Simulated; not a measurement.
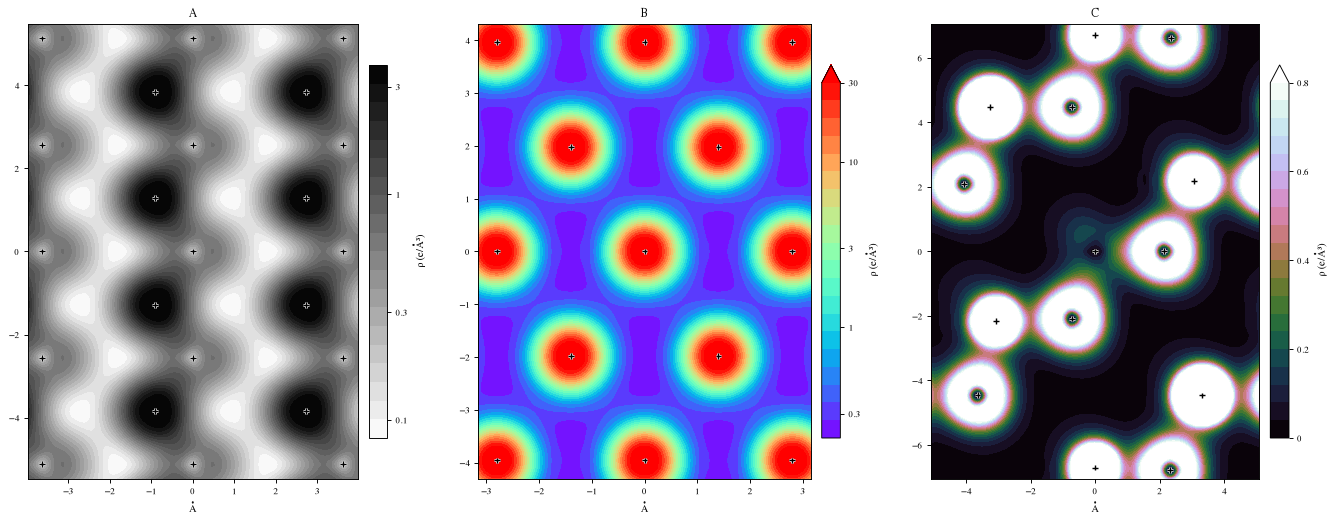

The valence pseudo-density of 3 systems, each on a plane through atoms (crosses mark nuclei in the plane).

The calculation used DFT PBE, scalar-relativistic, plane waves, PAW.

System 1: Ni, the (101) plane of the conventional cell. Space group Im-3m; a structure from a database of computed crystals, not necessarily the ambient phase; spin-polarised.

```
Ni
1.0
     2.80048    0.00000    0.00000
     0.00000    2.80048    0.00000
     0.00000    0.00000    2.80048
Ni
2
Direct
  0.50000 0.50000 0.50000
  0.00000 0.00000 0.00000
```

System 2: BeZn9Cd2S12, the (110) plane of the standardised cell. Space group Cm; a generated structure, not necessarily the stable one.

```xyz
24
Lattice="-5.4756 -5.4696 0.0001 -0.0001 5.4696 5.4756 -5.4776 5.4717 -5.4775" Properties=species:S:1:pos:R:3 pbc="T T T"
Be   -3.6541    3.6502   -3.6541
S    -5.0687    7.6977   -2.2351
S    -7.7106    5.0586   -2.2348
S    -5.0562    5.0473    0.4192
S    -7.8721    2.3883    0.5271
S    -2.1656    5.0693    3.3103
S    -5.0766    2.1614    3.3074
S    -4.8896   10.3494    0.5862
S    -7.7109    7.6977    0.4072
S    -4.9488    2.3884   -2.3962
S    -7.8712   -0.5303   -2.3956
S    -2.1685    2.1613    0.3991
S    -5.2031   -0.2783    0.2729
Zn   -6.3165    6.3068   -3.6403
Zn   -6.3889    3.6431   -0.9128
Zn   -9.1216    0.9111   -0.9138
Zn   -6.4665    0.9889    1.8212
Zn   -6.3158    9.1017   -0.8399
Zn   -9.1160    6.3069   -0.8407
Zn   -6.3890    0.9111   -3.6462
Zn   -3.6549    0.9890   -0.9908
Zn   -6.4680   -1.8245   -0.9921
Cd   -3.7473   -1.7311    1.7285
Cd   -3.5970    3.5943    1.8787
```

System 3: BN, the (011) plane of the conventional cell. Space group F-43m; a structure from a database of computed crystals, not necessarily the ambient phase.

Match each panel to its system.

Panel A is system 3, BN: the plane holds B and N. B–N (1.57 Å): the density is about 1.4 e/Å³ at the midpoint. Panel B is system 1, Ni: the plane holds Ni. Ni–Ni (2.43 Å): ρ is about 0.34 e/Å³ halfway. Panel C is system 2, BeZn9Cd2S12: the plane holds Be, S, Zn and Cd. Be–S (2.14 Å): ρ is about 0.63 e/Å³ halfway.

Wall time of the runs: PBE cell relaxation (2 atoms), 5 s on one thread; PBE single point (2 runs, 2 to 24 atoms), 7.9 to 94 s each on 1 to 4 threads. They ran on Arm Neoverse V1 or Arm Neoverse V2. Launch command of the longest: `dft run input.yaml --threads 4 --pin off --max-ram 9216MiB --backend cpu --events-out ev --progress --plain --runs-dir out`. This isn't a like-for-like benchmark. The hosts were shared with other jobs. The program was a development build.
